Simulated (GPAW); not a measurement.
# AlAs: what the fields show

Input

```
from ase.dft.bandgap import bandgap
from ase.io import read, write
from ase.units import Bohr, GPa
from gpaw import GPAW, PW
from gpaw.elf import elf_from_dft_calculation

atoms = read('AlAs.xyz')

calc = GPAW(mode=PW(600),
            xc='PBE',
            kpts={'size': (8, 8, 8), 'gamma': True},
            occupations={'name': 'methfessel-paxton', 'order': 0, 'width': 0.018000000000000002},
            nbands=11,
            convergence={'density': 1e-05, 'energy': 1e-05},
            maxiter=150,
            txt='gpaw.txt')
atoms.calc = calc
energy = atoms.get_potential_energy()
forces = atoms.get_forces()
stress = atoms.get_stress()
calc.write('gs.gpw')
write('result.traj', atoms)
print(f'Energy: {energy:.6f} eV')
print('Forces (eV/A):')
print(forces.round(4))
print('Stress (GPa):', (stress / GPa).round(3))
print('Fermi level:', round(calc.get_fermi_level(), 4), 'eV')
print(f'Gap: {bandgap(calc)[0]:.4f} eV, direct: {bandgap(calc, direct=True)[0]:.4f} eV')

# fields on the real-space grid
write('density.cube', atoms, data=calc.get_pseudo_density() * Bohr**3)
write('potential.cube', atoms, data=calc.get_electrostatic_potential())
write('elf.cube', atoms, data=elf_from_dft_calculation(calc).data)
```

Launched as:

```sh
OMP_NUM_THREADS=1 python run.py
```

Below, planes, directions and counts refer to the conventional cell (a = 5.66 Å, b = 5.66 Å, c = 5.66 Å, α = 90.00°, β = 90.00°, γ = 90.00°).

Space group F-43m; computed pressure about 3 GPa in this cell.

The calculation used GPAW 26.7.0, GPAW Kohn-Sham DFT of a periodic cell, PBE, GPAW PAW data sets (gpaw-data 1.2.1).

Core electrons are frozen (PAW), and the valence fields are smoothed inside the atomic spheres.

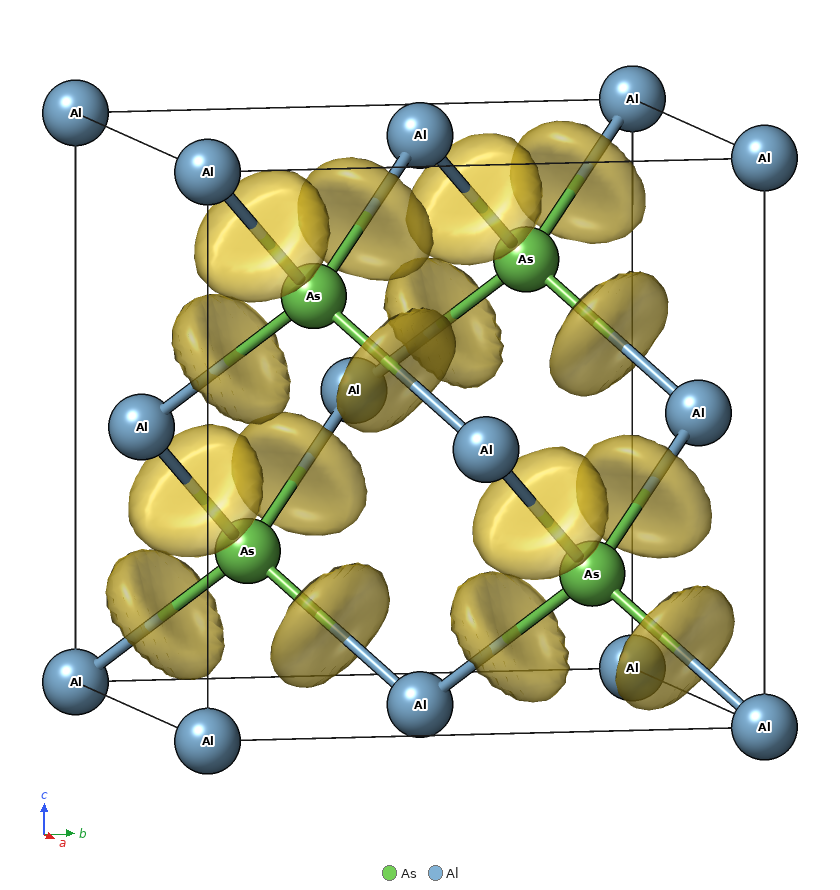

Figure 1. Isosurface of the ELF at 0.75 (yellow), seen slightly off an axis. Core shells and regions of very low density are left out. Sticks mark near contacts.

Identify the bonds, lone pairs and shells in this picture.

At this value the surface marks out 16 regions between bonded Al–As atoms (shared pairs), counted in one cell of 8 atoms. Regions shared between cells count once. Along the contacts the grid gives the following. Al–As (2.45 Å): the ELF peaks at about 0.90 between the atoms: a shared electron pair.

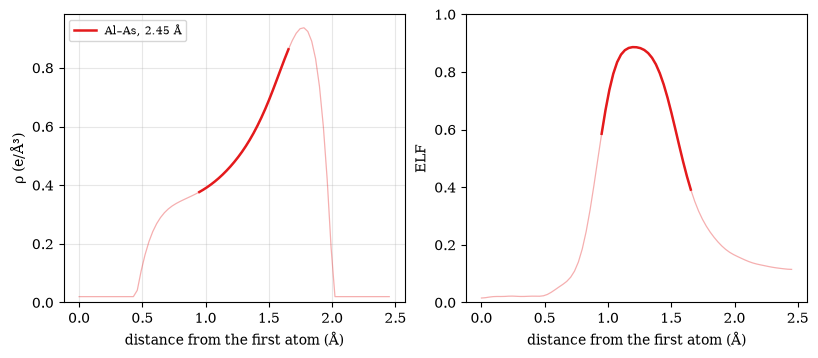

Figure 2. Valence pseudo-density and electron localisation function along straight lines between neighbouring atoms. Thin, pale parts lie inside the atomic spheres.

What kind of bonding do the profiles show?

Al–As (2.45 Å): ρ is about 0.48 e/Å³ halfway; the ELF peaks at about 0.90 between the atoms (localised, covalent bonding).

Does the calculation make it a metal, or give it a gap?

It is gapped, with a Kohn–Sham gap of 1.4 eV on the k-point mesh (the band edges may lie off the mesh, which would make the gap smaller).

Cost: the PBE single point behind this (2 atoms in its input) needed 10 s of wall time on one thread of Arm Neoverse V1. The host was shared with other jobs, which can slow a run.
